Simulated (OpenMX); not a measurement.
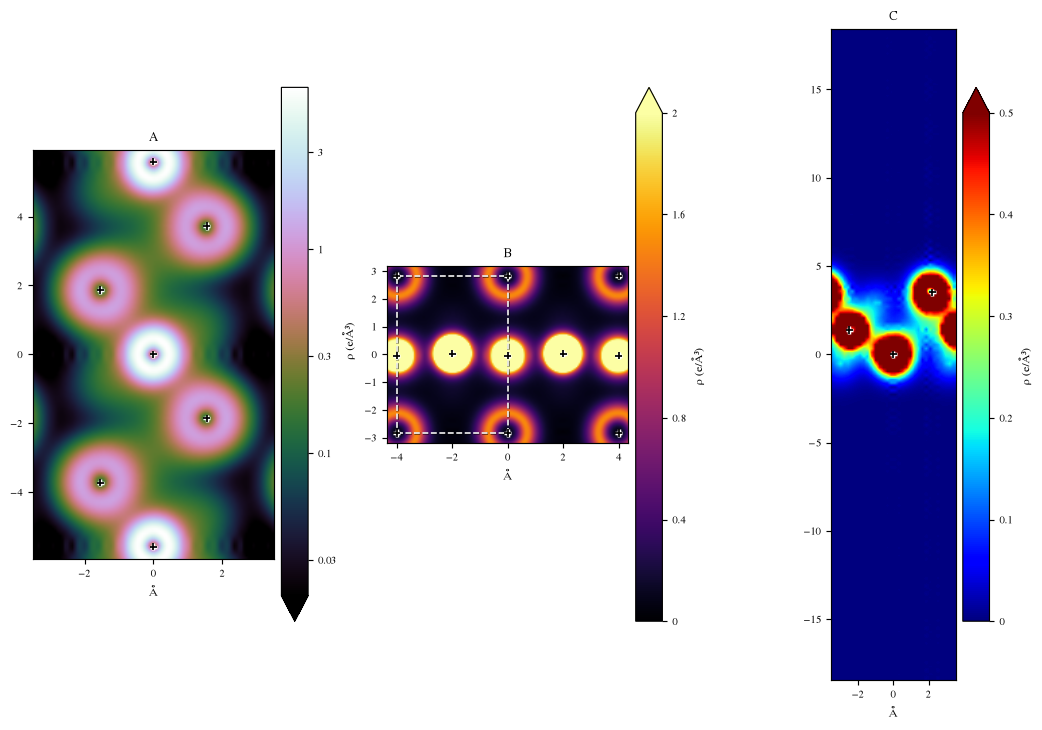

The valence electron density of 3 systems, each on a plane through atoms (crosses mark nuclei in the plane).

These are results of OpenMX 3.8.5, Kohn-Sham DFT of a periodic cell, LDA, OpenMX 2013 LDA set, not measurements.

System 1: MoS2, the (110) plane of the conventional cell. Space group P-3m1; a structure from a database of computed crystals, not necessarily the ambient phase; not relaxed (largest force 0.3 eV/Å); computed pressure about −3 GPa in this cell.

System 2: BaTiO3, the (101) plane of the conventional cell. Space group P4mm; not relaxed (largest force 0.5 eV/Å); computed pressure about −6 GPa in this cell.

```
Ba Ti O
1.0
     3.99980    0.00000    0.00000
     0.00000    3.99980    0.00000
     0.00000    0.00000    4.01800
Ba Ti O
1 1 3
Direct
  0.00000 0.00000 0.00000
  0.50000 0.50000 0.49000
  0.00000 0.50000 0.51700
  0.50000 0.00000 0.51700
  0.50000 0.50000 0.01900
```

System 3: Te2Mo, the (010) plane of the conventional cell. Space group P2₁/m; a structure from a database of computed crystals, not necessarily the ambient phase.

```
Te Mo
1.0
     6.36161    0.00000    0.00000
     0.00000    3.48040    0.00000
    -0.08574    0.00000   36.17589
Te Mo
4 2
Direct
  0.42925 0.75000 0.54070
  0.57075 0.25000 0.45930
  0.92085 0.25000 0.55653
  0.07915 0.75000 0.44347
  0.18135 0.25000 0.49747
  0.81865 0.75000 0.50253
```

Which map belongs to which system?

Answer. Panel A is system 1, MoS2: the plane holds Mo and S. Mo–S (2.42 Å): ρ is about 0.53 e/Å³ halfway. Panel B is system 2, BaTiO3: the plane holds Ba, Ti and O. Ba–O (2.79 Å): ρ at the midpoint is about 0.2 e/Å³, with its minimum of 0.18 e/Å³ about 1.5 Å from Ba. Panel C is system 3, Te2Mo: the plane holds Te and Mo. Te–Mo (2.84 Å): ρ at the midpoint is about 0.37 e/Å³.

Time and hardware: 3 timed runs behind this (LDA band structure; inputs of 3 to 6 atoms) needed 3.6 to 4.5 min of wall time each, on one thread of Arm Neoverse N1 or Arm Neoverse V2. Launch command of the longest: `openmx BaTiO3.dat -nt 1 > BaTiO3.std`. The hosts were shared with other jobs.
